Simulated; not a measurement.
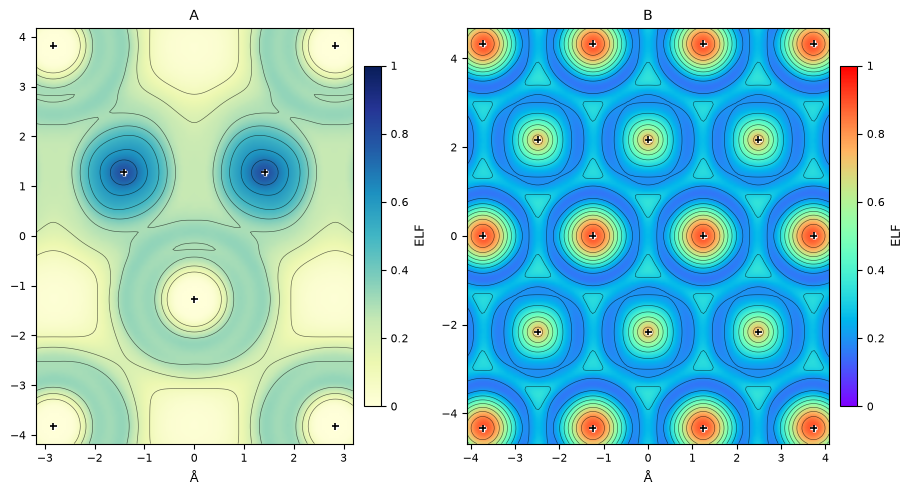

The electron localisation function of 2 systems, each on a plane through atoms (crosses mark nuclei in the plane).

Level of theory: DFT PBE, scalar-relativistic, plane waves, PAW.

System 1: SnAu, the (110) plane of the conventional cell. Space group P6₃/mmc.

System 2: FeNi, the (011) plane of the conventional cell. Space group P4/mmm; changed on purpose from its base cell (volume × 0.97, shape and atoms relaxed); computed pressure about 6 GPa in this cell; spin-polarised.

```
CELL_PARAMETERS angstrom
2.48688 0.00000 0.00000
0.00000 2.48688 0.00000
0.00000 0.00000 3.54875
ATOMIC_POSITIONS crystal
Fe 0.00000 0.00000 0.00000
Ni 0.50000 0.50000 0.50000
```

Match each panel to its system.

Answer. Panel A is system 1, SnAu: the plane holds Sn and Au. Au–Au (2.83 Å): the ELF is about 0.25 at the midpoint: no shared electron pair shows on this line. Panel B is system 2, FeNi: the plane holds Fe and Ni. Fe–Fe (2.49 Å): the ELF is about 0.25 at the midpoint: no shared electron pair shows on this line.

Wall-clock times: PBE cell relaxation (4 atoms), 27 s on 2 threads of Intel Xeon 6975P-C (Granite Rapids); PBE fixed-volume relaxation (2 atoms), 2.7 min on one thread of Arm Neoverse N1. The times give a sense of scale, and aren't a controlled comparison. The hosts were shared, so the times are rough. The program was a development build.
